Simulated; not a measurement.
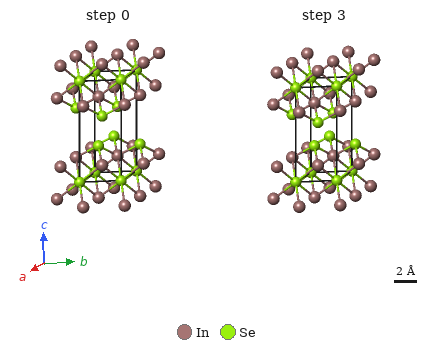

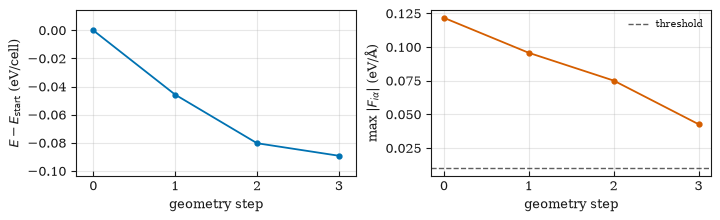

First and last geometry of a relaxation of crystalline In₂Se₃ (set up in P-1), with the history of the run. The picture is a ball-and-stick view of the cell of the calculation, reduced to other axes, seen slightly off an axis. Lengths and directions refer to the drawn axes.

Case: dispersion relaxed: D4.

These are results of an electronic-structure code, DFT PBEsol+D4, scalar-relativistic, plane waves, PAW, not measurements. (plane-wave cutoff 420 eV; k-point mesh 10 × 10 × 4; occupations gaussian; smearing width 0.01 eV; no spin polarisation; cell and atoms relaxed; force threshold 0.01 eV/Å; at most 60 steps)

**What do the curves and the structures tell?**

The run was cut off at its time limit before it had confirmed the relaxation, so the last structure need not be the relaxed one. After 3 geometry steps the energy has fallen by 89.1 meV per cell of the calculation. The largest force component goes from 0.12 to 0.043 eV/Å. Pressure: −2.18 GPa at the start and −0.27 GPa at the end. The largest moves relative to the cell, 0.20 Å, are those of Se atoms. Largest moves by element: Se 0.20 Å, In 0.09 Å. The volume changes by −9.0 %, with a 3.975 → 3.924 Å (−1.3 %), b 3.977 → 3.924 Å (−1.3 %), c 9.864 → 9.221 Å (−6.5 %). Among the contacts that change: In–Se 2.958 → 2.919 Å, In–Se 2.649 → 2.636 Å. The space group stays P-1 (No. 2). The run took 5.9 min on 1 thread of Intel(R) Xeon(R) Processor @ 2.70GHz (shared host), peak memory 1 GiB.

```
step  E − E(0), meV/atom  largest force component, eV/Å  pressure, GPa  volume, Å³/atom
   0                0.00                         0.1218          -2.18           27.011
   1               -9.13                         0.0958           1.23           24.195
   2              -16.04                         0.0752          -0.09           24.959
   3              -17.82                         0.0428          -0.27           24.592
```
